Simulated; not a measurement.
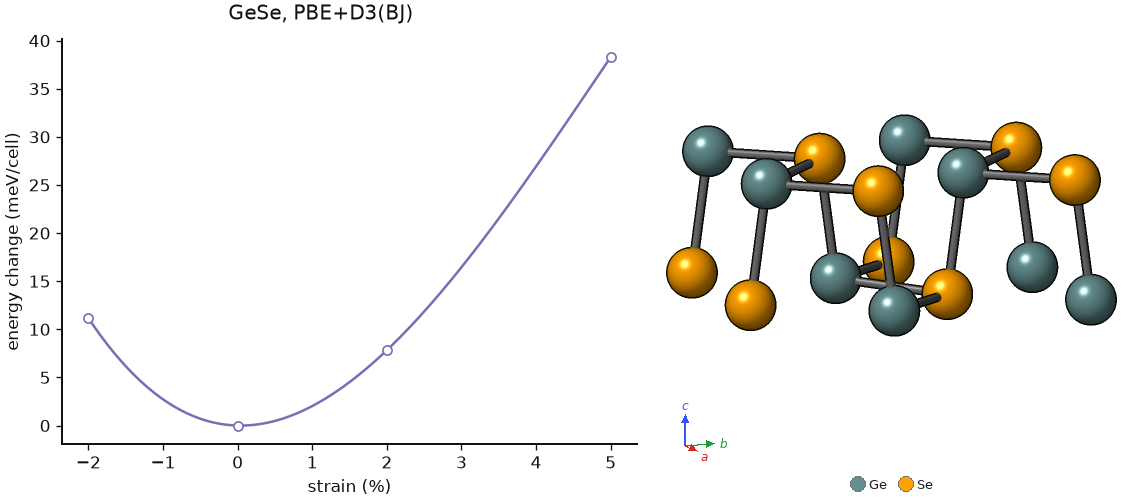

The picture above shows the energy change against strain for GeSe (a slab or sheet, periodic in two directions). The slab (repeated in the plane, vacuum cut away) is drawn beside the plot.

Starting cell:
```yaml
crystal:
  lattice:
    - [3.96270, 0.00000, 0.00000]
    - [0.00000, 4.23370, 0.00000]
    - [0.00000, 0.00000, 31.55810]
  atoms:
    - { symbol: Ge, position: [0.75000, 0.59897, 0.46161] }
    - { symbol: Se, position: [0.25000, 0.01740, 0.45880] }
    - { symbol: Se, position: [0.75000, 0.51740, 0.54120] }
    - { symbol: Ge, position: [0.25000, 0.09897, 0.53839] }
```

How it was computed, with an electronic-structure code: a free-standing sheet under strain in its plane, atoms relaxed at each strain, energy counts from the given unstrained cell, the sheet is isolated along c, plane waves with PAW datasets, Γ-centred k mesh. Level: PBE with D3(BJ), no spin polarisation.

```csv
setting,value
wave cutoff,420 eV
k mesh,8×6×1
occupations,Gaussian
smearing width,0.02 eV
boundary,isolated
strain kind,along y
```

Is the starting structure at a minimum along this coordinate?

Answer. Yes: the energy rises on both sides of the starting structure, which is therefore a minimum along this path.

Limits of the calculation: gap smaller between mesh points.

Wall-clock times with 4 atoms in the input: PBE+D3(BJ) cell relaxation, 63 s on 2 threads of AMD EPYC 9R45 (Zen 5); PBE+D3(BJ) relaxation (3 runs), 2 to 2.5 min each on 2 threads of Intel Xeon Platinum 8259CL (Skylake/Cascade Lake). This isn't a like-for-like benchmark. The hosts were shared, and the program was a development build.
